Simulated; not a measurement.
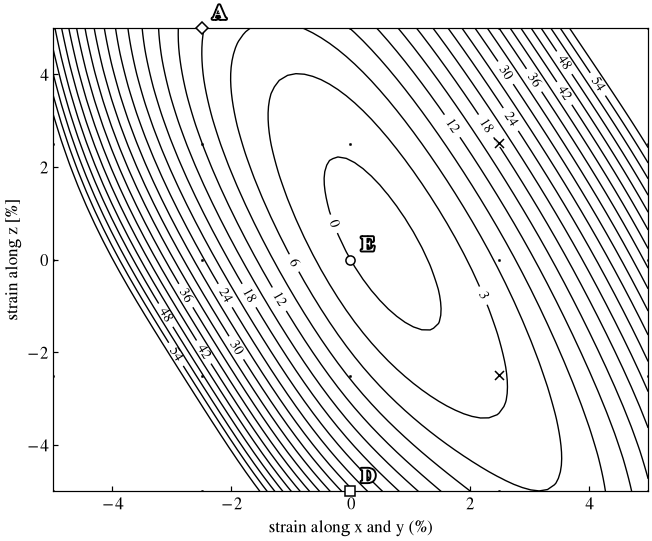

Ag (Fm-3m, No. 225; 1 atom in the cell). The cell is strained homogeneously, by one strain along x and y and another along z, with fractional coordinates fixed (x, y and z along the cube axes). First axis: strain along x and y. Second axis: strain along z. Grid: 5 × 5 points. At 2 points there is no value. Points are written as (first, second). Energies: meV/atom, counted from the lowest grid point. The reference cell is the one listed in the database, not relaxed at this level. The calculation used DFT r2SCAN, scalar-relativistic, plane waves, PAW. Settings: cutoff 500 eV, k-mesh 20×20×20, gaussian smearing 0.15 eV, no spin polarisation.

The picture shows contour lines labelled in meV/atom (none above 57), crosses at grid points without a value, dots at the grid points, lettered points. Between grid points the surface is interpolated.

Question: Is D the lowest point of the computed grid?

Answer: No. D lies 28 meV/atom above the lowest grid point, which is at (0.0 %, 0.0 %).

Question: Rank the lettered points by energy, lowest first.

Answer: E (0 meV/atom), A (9 meV/atom), D (28 meV/atom).
